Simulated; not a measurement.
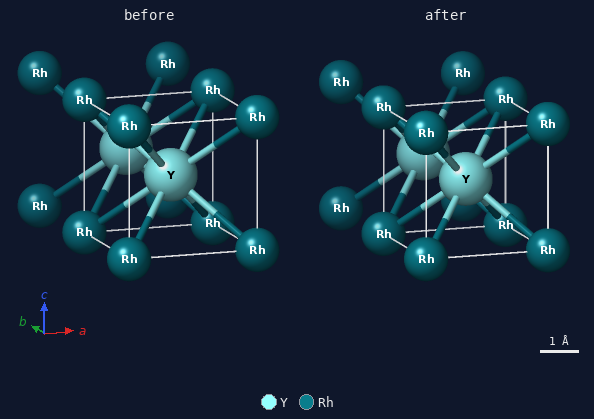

The structure of solid YRh (a generated structure, set up in Pm-3m) (coarse preliminary run) before (left) and after (right) a relaxation, at one scale.

The picture is a ball-and-stick view of the cell of the calculation, repeated 1 × 2 × 1 with one cell outlined, seen slightly off an axis.

Case: In → Y on all its sites, cell and atoms relaxed.

Level of theory: DFT PBE, scalar-relativistic, plane waves, PAW.

Input
```yaml
crystal:
  lattice:
    - [3.6041320499, 0.0, 0.0]
    - [0.0, 3.6041320499, 0.0]
    - [0.0, 0.0, 3.6041320499]
  atoms:
    - { symbol: "Y", position: [0.5, 0.5, 0.5] }
    - { symbol: Rh, position: [0.0, 0.0, 0.0] }
basis:
  ecutwfc: 420
kpoints:
  mp_grid: { grid: [6, 6, 6] }
hamiltonian:
  xc: pbe
scf:
  occupations: { method: gaussian, width: 0.1 }
output:
  forces: true
  stress: true
  eigenvalues: true
relax:
  adjacent_minimum: "off"
  f_tol: 0.05
  max_steps: 60
  cell: { stress_tol: 0.5 }
```

Summarise the run.

The atoms keep their places relative to the cell (all moves are under 0.005 Å). Cell: a = b = c 3.604 → 3.428 Å (−4.9 %). Volume −13.9 %. Among the contacts that change: Y1–Y1 3.604 → 3.428 Å, Y1–Rh2 3.121 → 2.969 Å. The space group stays Pm-3m (No. 221). Over 1 accepted move (2 points after the start) the energy falls by 131 meV per atom. All forces vanish by symmetry, so only the cell relaxes. Pressure: −11.56 GPa at the start and 0.38 GPa at the end. At 1 point the geometry stayed and the basis and grid were re-selected for the new cell (energy shift of 0.7 meV per atom at most each time). The run took of the order of 4 core-seconds on a shared host.
